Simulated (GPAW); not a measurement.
# Gd (Im-3m) in GPAW: convergence with smearing width (eV)

Aim: find how far smearing width (eV) must go before the results for Gd settle, at PBE. This setting moves, with any that are tied to it; all else stays.

Program: GPAW 26.7.0. These are calculated values, not measurements. Logs are shortened: lines on timing, memory, paths and dates and some standing lists are left out, and cuts for length are marked. The log counts tension as positive stress, the text compression.

## Step 1: The structure

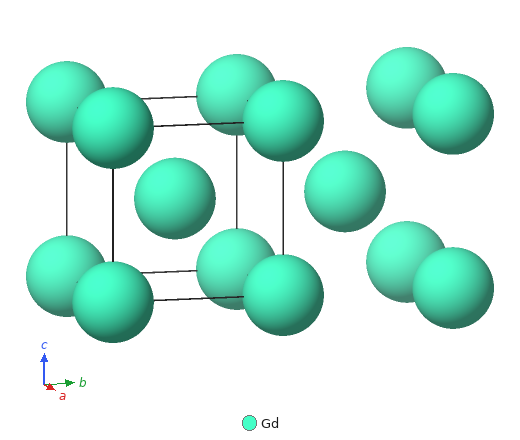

The structure, seen slightly off an axis (gadolinium teal).

This isn't the form of Gd at room conditions, which is hcp.

## Step 2: With smearing width (eV) 0.5

Contents of run.py:

```python
from ase.dft.bandgap import bandgap
from ase.io import read, write
from ase.units import GPa
from gpaw import GPAW, PW

atoms = read('Gd.xyz')
atoms.set_initial_magnetic_moments([7.0])

calc = GPAW(mode=PW(800),
            xc='PBE',
            kpts={'size': (7, 7, 7), 'gamma': True},
            occupations={'name': 'marzari-vanderbilt', 'width': 0.5},
            nbands=21,
            convergence={'density': 1e-05, 'energy': 1e-05},
            maxiter=100,
            txt='gpaw.txt')
atoms.calc = calc
energy = atoms.get_potential_energy()
forces = atoms.get_forces()
stress = atoms.get_stress()
calc.write('gs.gpw')
write('result.traj', atoms)
print(f'Energy: {energy:.6f} eV')
print('Forces (eV/A):')
print(forces.round(4))
print('Stress (GPa):', (stress / GPa).round(3))
print('Moments:', calc.get_magnetic_moments().round(3))
print('Fermi level:', round(calc.get_fermi_level(), 4), 'eV')
print(f'Gap: {bandgap(calc)[0]:.4f} eV, direct: {bandgap(calc, direct=True)[0]:.4f} eV')
```

Contents of Gd.xyz:

```xyz
1
Lattice="-2.0250000000 2.0250000000 2.0250000000 2.0250000000 -2.0250000000 2.0250000000 2.0250000000 2.0250000000 -2.0250000000" Properties=species:S:1:pos:R:3 pbc="T T T"
Gd     0.0000000000      0.0000000000      0.0000000000
```

Potentials or basis: GPAW PAW data sets (gpaw-data 1.2.1), pw.

Launch:

```sh
OMP_NUM_THREADS=1 python run.py
```

It took 65 s on 1 thread of Arm Neoverse V1, shared host; peak memory 0.2 GiB.

Results:

```
Free energy            : -13.6372 eV
Pressure               : 0.5 GPa
Band gap on the k mesh : none (metal or under the smearing width)
Net moment             : 7.46 μB per cell
Site moments           : Gd +6.94 μB
```

## Step 3: With smearing width (eV) 0.3

Edit run.py of step 2 so:

```diff
@@ -11,3 +11,3 @@
             kpts={'size': (7, 7, 7), 'gamma': True},
-            occupations={'name': 'marzari-vanderbilt', 'width': 0.5},
+            occupations={'name': 'marzari-vanderbilt', 'width': 0.3},
             nbands=21,
```

Gd.xyz is that of step 2.

Potentials or basis: GPAW PAW data sets (gpaw-data 1.2.1), pw.

Launch:

```sh
OMP_NUM_THREADS=1 python run.py
```

It took 60 s on 1 thread of Arm Neoverse V1, shared host; peak memory 0.2 GiB.

What came out:

```yaml
Free_energy: -13.6169 eV
Pressure: -0.1 GPa
Band_gap_on_the_k_mesh: none (metal or under the smearing width)
Net_moment: 7.58 μB per cell
Site_moments: Gd +7.00 μB
```

## Step 4: With smearing width (eV) 0.2

Edit run.py of step 3 so:

```diff
@@ -11,3 +11,3 @@
             kpts={'size': (7, 7, 7), 'gamma': True},
-            occupations={'name': 'marzari-vanderbilt', 'width': 0.3},
+            occupations={'name': 'marzari-vanderbilt', 'width': 0.2},
             nbands=21,
```

Gd.xyz is that of step 3.

Launch:

```sh
OMP_NUM_THREADS=1 python run.py
```

Run time: 61 s. Hardware: 1 thread of Arm Neoverse V1, shared host; peak memory 0.2 GiB.

It converged, with:

* Free energy: -13.6158 eV
* Pressure: -0.2 GPa
* Band gap on the k mesh: none (metal or under the smearing width)
* Net moment: 7.65 μB per cell
* Site moments: Gd +7.03 μB

## Step 5: With smearing width (eV) 0.15

Edit run.py of step 4 so:

```diff
@@ -11,3 +11,3 @@
             kpts={'size': (7, 7, 7), 'gamma': True},
-            occupations={'name': 'marzari-vanderbilt', 'width': 0.2},
+            occupations={'name': 'marzari-vanderbilt', 'width': 0.15},
             nbands=21,
```

Gd.xyz is that of step 4.

Launch:

```sh
OMP_NUM_THREADS=1 python run.py
```

Run time: 57 s. Hardware: 1 thread of Arm Neoverse V1, shared host; peak memory 0.2 GiB.

The run converged. Its results:

```
Free energy            : -13.6155 eV
Pressure               : -0.3 GPa
Band gap on the k mesh : none (metal or under the smearing width)
Net moment             : 7.67 μB per cell
Site moments           : Gd +7.04 μB
```

## Step 6: With smearing width (eV) 0.1

Edit run.py of step 5 so:

```diff
@@ -11,3 +11,3 @@
             kpts={'size': (7, 7, 7), 'gamma': True},
-            occupations={'name': 'marzari-vanderbilt', 'width': 0.15},
+            occupations={'name': 'marzari-vanderbilt', 'width': 0.1},
             nbands=21,
```

Gd.xyz is that of step 5.

Potentials or basis: GPAW PAW data sets (gpaw-data 1.2.1), pw.

Launch:

```sh
OMP_NUM_THREADS=1 python run.py
```

It took 61 s on 1 thread of Arm Neoverse V1, shared host; peak memory 0.2 GiB.

It converged, with:

| Quantity | Value |
| --- | --- |
| Free energy | -13.6153 eV |
| Pressure | -0.3 GPa |
| Band gap on the k mesh | none (metal or under the smearing width) |
| Net moment | 7.65 μB per cell |
| Site moments | Gd +7.03 μB |

## Step 7: With smearing width (eV) 0.05

Edit run.py of step 6 so:

```diff
@@ -11,3 +11,3 @@
             kpts={'size': (7, 7, 7), 'gamma': True},
-            occupations={'name': 'marzari-vanderbilt', 'width': 0.1},
+            occupations={'name': 'marzari-vanderbilt', 'width': 0.05},
             nbands=21,
```

Gd.xyz is that of step 6.

Launch:

```sh
OMP_NUM_THREADS=1 python run.py
```

Run time: 61 s. Hardware: 1 thread of Arm Neoverse V1, shared host; peak memory 0.2 GiB.

It converged, with:

```
Free energy            : -13.6149 eV
Pressure               : -0.2 GPa
Band gap on the k mesh : none (metal or under the smearing width)
Net moment             : 7.64 μB per cell
Site moments           : Gd +7.03 μB
```

## Step 8: With smearing width (eV) 0.025

Edit run.py of step 7 so:

```diff
@@ -11,3 +11,3 @@
             kpts={'size': (7, 7, 7), 'gamma': True},
-            occupations={'name': 'marzari-vanderbilt', 'width': 0.05},
+            occupations={'name': 'marzari-vanderbilt', 'width': 0.025},
             nbands=21,
```

Gd.xyz is that of step 7.

Launch:

```sh
OMP_NUM_THREADS=1 python run.py
```

Wall time 59 s (1 thread of Arm Neoverse V1, shared host); peak memory 0.2 GiB.

The run converged. Its results:

| Property | Result |
| --- | --- |
| Free energy | -13.6146 eV |
| Pressure | -0.2 GPa |
| Band gap on the k mesh | none (metal or under the smearing width) |
| Net moment | 7.65 μB per cell |
| Site moments | Gd +7.03 μB |

## Step 9: With smearing width (eV) 0.01

Edit run.py of step 8 so:

```diff
@@ -11,3 +11,3 @@
             kpts={'size': (7, 7, 7), 'gamma': True},
-            occupations={'name': 'marzari-vanderbilt', 'width': 0.025},
+            occupations={'name': 'marzari-vanderbilt', 'width': 0.01},
             nbands=21,
```

Gd.xyz is that of step 8.

Potentials or basis: GPAW PAW data sets (gpaw-data 1.2.1), pw.

Launch:

```sh
OMP_NUM_THREADS=1 python run.py
```

gpaw.txt:

```text
__  _  _
 | _ |_)|_||  |
 |__||  | ||/\| - 26.7.0

Input parameters:
  mode=PW(ecut=800.0),
  convergence={'density': 1e-05, 'energy': 1e-05},
  kpts=MonkhorstPack(size=(7, 7, 7), gamma=True),
  maxiter=100,
  nbands=21,
  occupations=Occupations(name='marzari-vanderbilt', width=0.01),
  xc=XC(name='PBE')

Diagonalizing LCAO Hamiltonian
Converting LCAO to pw mode

       Gd

Atoms  # Å, Bohr magnetons
|   | symbol |        x |        y |        z |    initial magnetic moments |
|---|--------|----------|----------|----------|-----------------------------|
| 0 |     Gd | 0.000000 | 0.000000 | 0.000000 | ( 0.0000,  0.0000,  7.0000) |

Unit cell  # Å
| periodic |         x |         y |         z |  lengths |     angles |
|----------|-----------|-----------|-----------|----------|------------|
|      yes | -2.025000 |  2.025000 |  2.025000 | 3.507403 | 109.471221 |
|      yes |  2.025000 | -2.025000 |  2.025000 | 3.507403 | 109.471221 |
|      yes |  2.025000 |  2.025000 | -2.025000 | 3.507403 | 109.471221 |

Number of symmetries: 48
Symmetry operations  # r_c * U_cc + t_c -> r_c
|    | kind |            matrix            |
|----|------|------------------------------|
|  0 |  σ   |  1, 1, 1,  0, 0,-1,  0,-1, 0 |
|  1 |  C4  |  1, 1, 1,  0, 0,-1, -1, 0, 0 |
|  2 |  C2  |  1, 1, 1,  0,-1, 0,  0, 0,-1 |
|  3 |  S6  |  1, 1, 1,  0,-1, 0, -1, 0, 0 |
|  4 |  S6  |  1, 1, 1, -1, 0, 0,  0, 0,-1 |
|  5 |  C4  |  1, 1, 1, -1, 0, 0,  0,-1, 0 |
|  6 |  E   |  1, 0, 0,  0, 1, 0,  0, 0, 1 |
|  7 |  σ   |  1, 0, 0,  0, 1, 0, -1,-1,-1 |
|  8 |  σ   |  1, 0, 0,  0, 0, 1,  0, 1, 0 |
|  9 |  C3  |  1, 0, 0,  0, 0, 1, -1,-1,-1 |
| 10 |  C3  |  1, 0, 0, -1,-1,-1,  0, 1, 0 |
| 11 |  σ   |  1, 0, 0, -1,-1,-1,  0, 0, 1 |
| 12 |  σ   |  0, 1, 0,  1, 0, 0,  0, 0, 1 |
| 13 |  C2  |  0, 1, 0,  1, 0, 0, -1,-1,-1 |
| 14 |  C3  |  0, 1, 0,  0, 0, 1,  1, 0, 0 |
| 15 |  S4  |  0, 1, 0,  0, 0, 1, -1,-1,-1 |
| 16 |  S4  |  0, 1, 0, -1,-1,-1,  1, 0, 0 |
| 17 |  C3  |  0, 1, 0, -1,-1,-1,  0, 0, 1 |
| 18 |  C3  |  0, 0, 1,  1, 0, 0,  0, 1, 0 |
| 19 |  S4  |  0, 0, 1,  1, 0, 0, -1,-1,-1 |
| 20 |  σ   |  0, 0, 1,  0, 1, 0,  1, 0, 0 |
| 21 |  C3  |  0, 0, 1,  0, 1, 0, -1,-1,-1 |
| 22 |  C2  |  0, 0, 1, -1,-1,-1,  1, 0, 0 |
| 23 |  S4  |  0, 0, 1, -1,-1,-1,  0, 1, 0 |
| 24 |  C4  |  0, 0,-1,  1, 1, 1,  0,-1, 0 |
| 25 |  σ   |  0, 0,-1,  1, 1, 1, -1, 0, 0 |
| 26 |  S6  |  0, 0,-1,  0,-1, 0,  1, 1, 1 |
| 27 |  C2  |  0, 0,-1,  0,-1, 0, -1, 0, 0 |
| 28 |  C4  |  0, 0,-1, -1, 0, 0,  1, 1, 1 |
| 29 |  S6  |  0, 0,-1, -1, 0, 0,  0,-1, 0 |
| 30 |  S6  |  0,-1, 0,  1, 1, 1,  0, 0,-1 |
| 31 |  C4  |  0,-1, 0,  1, 1, 1, -1, 0, 0 |
| 32 |  C4  |  0,-1, 0,  0, 0,-1,  1, 1, 1 |
| 33 |  S6  |  0,-1, 0,  0, 0,-1, -1, 0, 0 |
| 34 |  σ   |  0,-1, 0, -1, 0, 0,  1, 1, 1 |
| 35 |  C2  |  0,-1, 0, -1, 0, 0,  0, 0,-1 |
| 36 |  C2  | -1, 0, 0,  1, 1, 1,  0, 0,-1 |
| 37 |  S6  | -1, 0, 0,  1, 1, 1,  0,-1, 0 |
| 38 |  S6  | -1, 0, 0,  0, 0,-1,  1, 1, 1 |
| 39 |  C2  | -1, 0, 0,  0, 0,-1,  0,-1, 0 |
| 40 |  C2  | -1, 0, 0,  0,-1, 0,  1, 1, 1 |
| 41 |  i   | -1, 0, 0,  0,-1, 0,  0, 0,-1 |
| 42 |  S4  | -1,-1,-1,  1, 0, 0,  0, 1, 0 |
| 43 |  C3  | -1,-1,-1,  1, 0, 0,  0, 0, 1 |
| 44 |  C3  | -1,-1,-1,  0, 1, 0,  1, 0, 0 |
| 45 |  σ   | -1,-1,-1,  0, 1, 0,  0, 0, 1 |
| 46 |  S4  | -1,-1,-1,  0, 0, 1,  1, 0, 0 |
| 47 |  C2  | -1,-1,-1,  0, 0, 1,  0, 1, 0 |

BZ-sampling:
  Number of BZ points: 343
  Number of IBZ points: 20

  Monkhorst-Pack size: [7, 7, 7]
  Monkhorst-Pack shift: [0, 0, 0]

K-points  # in reciprocal-cell coordinates
|     |                                coordinates |     weight |
|-----|--------------------------------------------|------------|
|   0 | (  0.00000000,   0.00000000,   0.00000000) | 0.00291545 |
|   1 | (  0.14285714,   0.00000000,   0.00000000) | 0.03498542 |
|   2 | (  0.14285714,   0.14285714,  -0.14285714) | 0.01749271 |
|   3 | (  0.28571429,   0.00000000,  -0.14285714) | 0.06997085 |
|   4 | (  0.28571429,   0.00000000,   0.00000000) | 0.03498542 |
|   5 | (  0.28571429,   0.14285714,  -0.14285714) | 0.06997085 |
|   6 | (  0.28571429,   0.28571429,  -0.28571429) | 0.01749271 |
|   7 | (  0.28571429,   0.28571429,   0.28571429) | 0.02332362 |
|   8 | (  0.42857143,  -0.14285714,  -0.14285714) | 0.02332362 |
|   9 | (  0.42857143,   0.00000000,  -0.14285714) | 0.13994169 |
| ... |                                            |            |
|  19 | (  0.42857143,   0.42857143,   0.42857143) | 0.02332362 |

Plane wave coefficients: 1725
Cutoff: 800.0 eV

Spin-components: 2 (collinear spins)
Bands:           21
Projectors:      8
Spin-degeneracy: 1
Datatype:        complex128

Parallelization:
  kpt:    1
  domain: 1
  band:   1

Density:
  Valence electrons: 18.0
  Components: 2
  Grid points: [24 24 24]
  Charge: 0.0  # |e|

Potential:
  Grid points: [24 24 24]

species:
  Gd:
    name:    Gadolinium
    Z:       64.0
    valence: 18
    core:    46
    charge:  0.0  # [|e|]
    compensation charges:
      type: gauss
      rc: 0.35  # [Å]
      lmax: 2
    cutoffs:
      filter: 1.17  # [Å]
      core: 1.83  # [Å]
    projectors
    | kind |    occ | energy [eV] | rcut [Å] |
    |------|--------|-------------|----------|
    |   5s |  2.000 |     -49.740 |    1.164 |
    |   6s |  2.000 |      -4.126 |    1.164 |
    |   5p |  6.000 |     -27.264 |    1.164 |
    |   6p |  0.000 |      -1.333 |    1.164 |
    |   5d |  1.000 |      -2.532 |    1.164 |
    |   4f |  7.000 |      -8.689 |    1.164 |
    |    d |        |      24.679 |    1.164 |
    |    f |        |      18.522 |    1.164 |

    Using partial waves for Gd as LCAO basis

Reference energy: -306701.573925  # eV

eigensolver:
  PPCG
  Converge bands: occupied
  niter=2

density mixing:
  MSR1-Mixer
  Pratt-step length: 0.05
  Maximum mixing coefficient: 0.75
  Old densities: 10
  SVD Regularization: 0.005
  Good broyden scale: 1.0
  Trust region scale: 1.0
  Backstep threshold: 4.0
  History deletion threshold: 6.0
  Fourier metric: weight=20.0, sigma=0.015

occupation numbers:
  Marzari-Vanderbilt:
    width: 0.0100  # eV

poisson solver:
  ecut: 6400.0  # eV

xc functional:
[... 7 lines left out ...]

SCF iterations
|iter     | |      energy | eigst |  dens |  magmom |
|---------|-|-------------|-------|-------|---------|
|iter:   1| |  -24.577406 | +0.28 |       |  +7.0022|
|iter:   2| |  -15.236009 | -0.64 | -0.23 |  +6.8614|
|iter:   3| |  -14.541964 | -1.64 | -0.88 |  +6.9163|
|iter:   4| |  -13.567685 | -0.80 | -0.98 |  +7.1545|
|iter:   5| |  -14.329716 | -1.55 | -1.45 |  +7.2705|
|iter:   6| |  -13.576056 | -1.51 | -0.75 |  +7.1475|
|iter:   7| |  -13.574572 | -3.37 | -1.38 |  +7.1804|
|iter:   8| |  -13.587629 | -3.02 | -1.46 |  +7.2597|
|iter:   9| |  -13.597927 | -3.41 | -1.62 |  +7.2929|
|iter:  10| |  -13.605746 | -4.20 | -1.62 |  +7.3189|
|iter:  11| |  -13.616581 | -4.07 | -1.63 |  +7.3514|
|iter:  12| |  -13.611315 | -2.69 | -1.62 |  +7.4783|
|iter:  13| |  -13.615389 | -3.94 | -1.97 |  +7.5851|
|iter:  14| |  -13.614491 | -3.92 | -2.21 |  +7.6328|
|iter:  15| |  -13.614530 | -5.59 | -2.82 |  +7.6429|
|iter:  16| |  -13.614533c| -6.20 | -3.22 |  +7.6488|
|iter:  17| |  -13.614533c| -7.43c| -3.98 |  +7.6497|
|iter:  18| |  -13.614534c| -7.89c| -4.39 |  +7.6502|
|iter:  19| |  -13.614534c| -7.79c| -4.98 |  +7.6501|
|iter:  20| |  -13.614534c| -8.97c| -5.60c|  +7.6501|

Converged in 20 steps
Energy contributions relative to reference atoms: (reference = -306701.573925)

Energy contributions:
  Kinetic:          32.630221
  Coulomb:         -28.093987
  Zero:             -0.490798
  External:          0.000000
  Xc:              -17.660056
  Entropy:           0.000086
  Spinorbit:         0.000000
  ----------------------------
  Free energy:     -13.614534
  Extrapolated:    -13.614534

dipole moment: (-11.322002, -11.322002, -11.322002)  # |e|*Ang

Total magnetic moment: (0.000000, 0.000000, 7.650147)

Local magnetic moments
|        x |        y |        z |
|----------|----------|----------|
| 0.000000 | 0.000000 | 7.029537 |  # Gd   0

Fermi level: 8.686
Eigenvalues  # (at kpt = [0.000, 0.000, 0.000])
| band index |      eig [eV] | occ [0-1] |      eig [eV] | occ [0-1] |
|------------|---------------|-----------|---------------|-----------|
|          0 |       -36.708 |     1.000 |       -33.481 |     1.000 |
|          1 |       -13.738 |     1.000 |       -11.258 |     1.000 |
|          2 |       -13.738 |     1.000 |       -11.258 |     1.000 |
|          3 |       -13.738 |     1.000 |       -11.258 |     1.000 |
|          4 |         3.584 |     1.000 |         4.480 |     1.000 |
|          5 |         3.898 |     1.000 |         9.037 |     0.000 |
[... 8 lines left out ...]
|         14 |         9.927 |     0.000 |        11.194 |     0.000 |
|         15 |        12.171 |     0.000 |        13.243 |     0.000 |
|        ... |               |           |               |           |
|         20 |        26.276 |     0.000 |        27.185 |     0.000 |

No gap
No difference between direct/indirect transitions

Forces  # eV/Ang
|        x |       y |       z |
|----------|---------|---------|
| -0.00000 | 0.00000 | 0.00000 |  # Gd   0

Stress tensor  # eV/Ang^3
|        x |         y |         z |
|----------|-----------|-----------|
| 0.000857 |  0.000000 |  0.000000 |
| 0.000000 |  0.000857 | -0.000000 |
| 0.000000 | -0.000000 |  0.000857 |

# Writing to gs.gpw (mode='')
```

Wall time 63 s (1 thread of Arm Neoverse V1, shared host); peak memory 0.2 GiB.

Results:

```
Free energy            : -13.6145 eV
Pressure               : -0.1 GPa
Band gap on the k mesh : none (metal or under the smearing width)
Net moment             : 7.65 μB per cell
Site moments           : Gd +7.03 μB
```

## Step 10: The series at a glance

```tsv
smearing width (eV)	energy less the tightest run, at zero smearing (meV/atom)	pressure (GPa)	largest site moment (μB)	SCF cycles	CPU time (s)	peak memory (GiB)
0.5	-22.68	0.48	6.94	20	65	0.2
0.3	-2.33	-0.07	7.00	19	60	0.2
0.2	-1.27	-0.22	7.03	19	61	0.2
0.15	-0.95	-0.27	7.04	18	57	0.2
0.1	-0.78	-0.30	7.03	19	61	0.2
0.05	-0.37	-0.24	7.03	19	61	0.2
0.025	-0.05	-0.18	7.03	19	59	0.2
0.01	0.00	-0.14	7.03	20	63	0.2
```

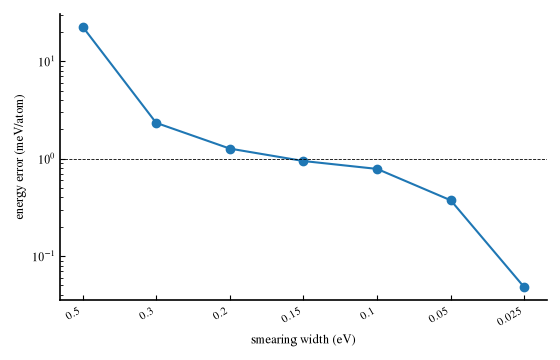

Size of the energy error against the tightest run, which is left out; errors under 0.01 meV/atom are drawn at 0.01, and the dashed line marks 1 meV/atom.

Against the tightest run, the energy stays within 1 meV/atom from 0.15 on; the pressure stays within 0.1 GPa from 0.025 on; the largest site moment stays within 0.02 μB from 0.2 on. Narrower smearing needs a denser k mesh, so at a fixed mesh the narrowest width isn't the most accurate. The tightest run that finished is the yardstick and may itself not be fully converged.

Caveats: one-centre terms of the f shell are cut off; this smearing can pin the Fermi level at a band edge; spin-orbit coupling is left out, which moves the levels of the heavy elements.
